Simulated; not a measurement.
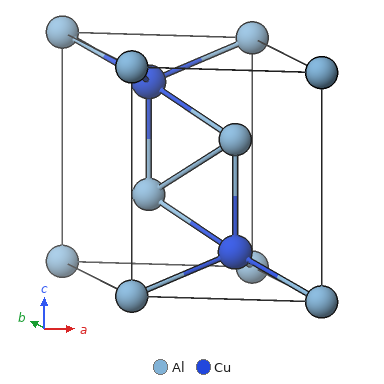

System: Al₃Cu₂, space group P-3m1 (No. 164). The picture shows the cell.

Starting cell:
```xyz
5
Lattice="4.0581 0.0000 0.0000 -2.0291 3.5144 0.0000 0.0000 0.0000 4.9352" Properties=species:S:1:pos:R:3 pbc="T T T"
Al    0.0000    0.0000    0.0000
Al    0.0000    2.3429    1.7327
Al    2.0291    1.1715    3.2026
Cu    0.0000    2.3429    4.1556
Cu    2.0291    1.1715    0.7797
```

Input of one of the runs behind the figure:
```
crystal:
  lattice:
    - [4.0581077238, 0.0, 0.0]
    - [-2.0290538619, 3.5144243801, 0.0]
    - [0.0, 0.0, 4.935234355]
  atoms:
    - { symbol: Al, position: [0.0, 0.0, 0.0] }
    - { symbol: Al, position: [0.3333333333, 0.6666666667, 0.3510842155] }
    - { symbol: Al, position: [0.6666666667, 0.3333333333, 0.6489157845] }
    - { symbol: Cu, position: [0.3333333333, 0.6666666667, 0.8420178709] }
    - { symbol: Cu, position: [0.6666666667, 0.3333333333, 0.1579821291] }
basis:
  ecutwfc: 420
kpoints:
  mp_grid: { grid: [12, 12, 8] }
hamiltonian:
  xc: lda
scf:
  occupations: { method: fermi_dirac, width: 0.15 }
output:
  eigenvalues: true
phonons:
  method: dfpt
  eigenvectors: true
```

Command:
```bash
dft run input.yaml --threads 2 --pin off --max-ram 6144MiB --backend cpu --events-out ev --progress --plain --runs-dir out
```

Calculation: mode Grüneisen parameters, minus d ln(frequency) over d ln(volume), from cells at 0.98 and 1.02 times the rest volume with shape and atoms relaxed, modes matched by rank; plane waves with PAW datasets, Γ-centred k mesh. Level: LDA, no spin polarisation.

```tsv
setting	value
wave cutoff	420 eV
k mesh	12×12×8
occupations	Fermi–Dirac
smearing width	0.15 eV
phonon method	linear response
q mesh	1×1×1
```

What does the calculation give for the mode Grüneisen parameters against frequency?

They run from 1.45 to 2.78; none is negative, so every mode shown stiffens under compression.

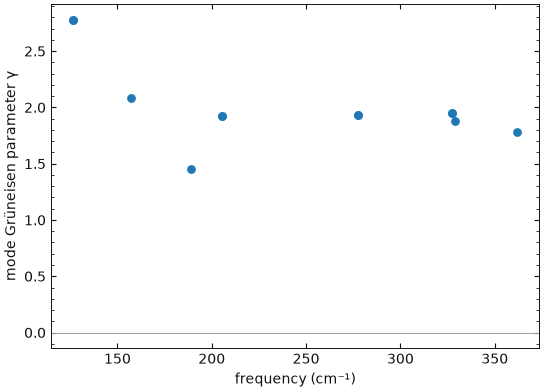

Keep in mind: metal sensitive to the k mesh.

Wall time of the runs, where recorded: LDA fixed-volume relaxation (2 runs, 5 atoms), 9.9 to 10 s each; LDA phonon run (3 runs), 73 s to 5 min each. They ran on 2 threads of AMD EPYC 9R45 (Zen 5) or Arm Neoverse V1. The times give a sense of scale, and aren't a controlled comparison. The hosts were shared, so the times are rough. The program was a development build.
